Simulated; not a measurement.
System: BiClO, space group P4/nmm (No. 129).

Starting cell:
```
CELL_PARAMETERS angstrom
3.88551 0.00000 0.00000
0.00000 3.88551 0.00000
0.00000 0.00000 7.34890
ATOMIC_POSITIONS crystal
Bi 0.00000 0.50000 0.67096
Bi 0.50000 0.00000 0.32904
Cl 0.50000 0.00000 0.85280
Cl 0.00000 0.50000 0.14720
O 0.50000 0.50000 0.50000
O 0.00000 0.00000 0.50000
```

Calculation: Born effective charges by linear response at the zone centre, in units of the proton charge, Cartesian axes of the given cell; plane-wave DFT, no spin polarisation. Level: PBE.

k mesh 6×6×4; occupations fixed; potentials built-in PAW; wave cutoff 420 eV; density cutoff 1680 eV; program settings xc grid level 2, xc grid task field_response.

What does the calculation give for the mean Born effective charge of each atom? The cases: Bi 1; Bi 2; Cl 1; Cl 2; O 1; O 2.

Bi 1 and Bi 2 share the largest size, 4.77 e, and the charges add up to 0.00 e. Bi 1 and Bi 2 are equally anisotropic; for Bi 1: its diagonal components run from 3.56 to 5.38 e. The Born charge xx, in e, is 5.377 for Bi 1, 5.377 for Bi 2, −2.082 for Cl 1, −2.082 for Cl 2, −3.296 for O 1 and −3.296 for O 2. The Born charge zz, in e, is 3.564 for Bi 1, 3.564 for Bi 2, −1.456 for Cl 1, −1.456 for Cl 2, −2.109 for O 1 and −2.109 for O 2.

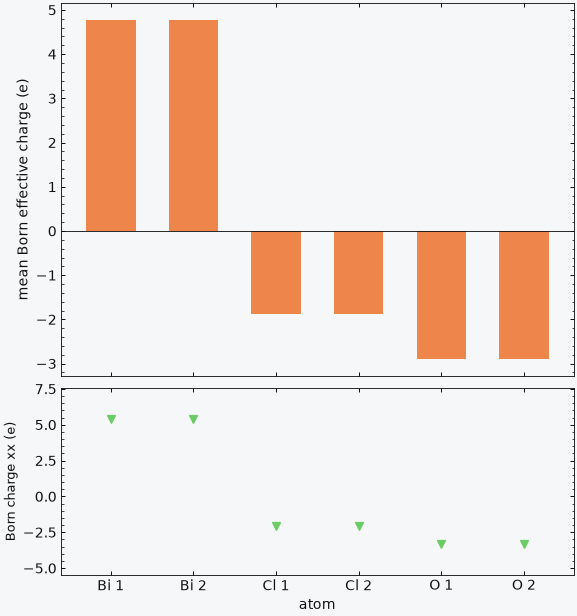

Keep in mind: spin-orbit coupling left out, heavy elements.

Timing: the run behind this (6 atoms in its input) needed 2.9 min (wall time) on 2 threads of Intel Xeon at 2.5 GHz (Skylake/Cascade Lake), with a peak memory of 1.2 GiB. Command: `dft run input.yaml --threads 2 --pin off --max-ram 5632MiB --backend cpu --events-out ev --progress --plain --runs-dir out`. The host was shared, so the time is rough. The program was a development build.
